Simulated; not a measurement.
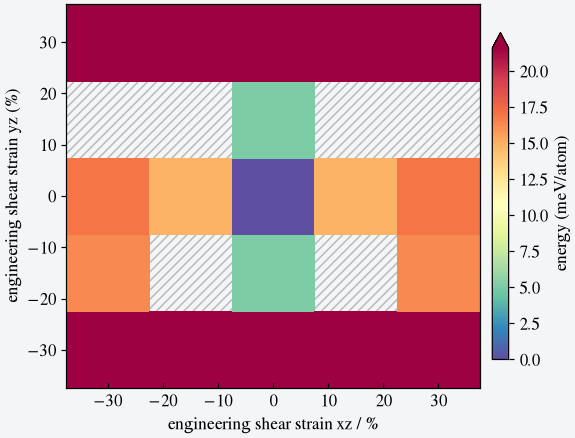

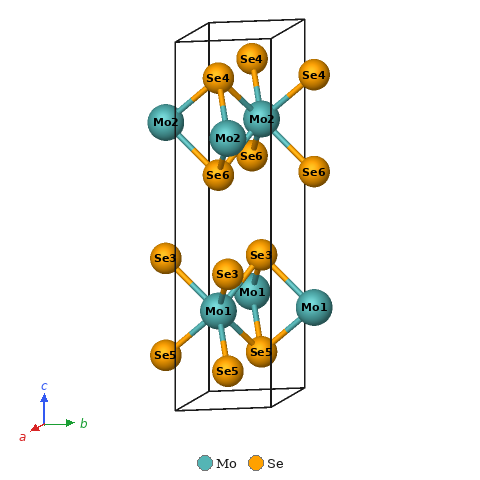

Energy landscape of MoSe2 (P6_3/mmc, No. 194; 6 atoms in the cell). The energy is mapped over two homogeneous strains (x along [1 0 0], y along [1 2 0], z along [0 0 1] of the conventional cell). Coordinates scanned: (1) engineering shear strain xz; (2) engineering shear strain yz. Relaxed at each point: the atoms inside the fixed cell. Grid: 5 × 5 points; 12 points were computed and 7 follow by symmetry. At 6 points there is no value. Points are written as (first, second). Energies: meV/atom, counted from the lowest grid point. Theory: DFT PBE+D3(BJ), scalar-relativistic, plane waves, PAW. Settings: cutoff 420 eV, k-mesh 9×9×2 in the order of the run's cell vectors, gaussian smearing 0.05 eV, no spin polarisation.

The picture shows one coloured cell a grid point, one colour for all values above the top of the scale, hatched blanks where no value was computed. The second picture is the structure at the lowest point

> Summarise what can be read from the map.

The lowest grid point is at (0 %, 0 %). The highest grid point, (0 %, −30 %), lies 52.9 meV/atom above the lowest. The gap on the k-mesh is 0.9 eV at the lowest point and runs from 0.4 to 0.9 eV over the map.

Each point was launched as `dft run input.yaml --threads 2 --pin off --max-ram 4096MiB --backend cpu --events-out ev --progress --plain --runs-dir out`. The whole map (12 points run) took 43 min on 2 threads of Arm Neoverse N1, with other jobs on the host.

PAW datasets: the set soft_1.
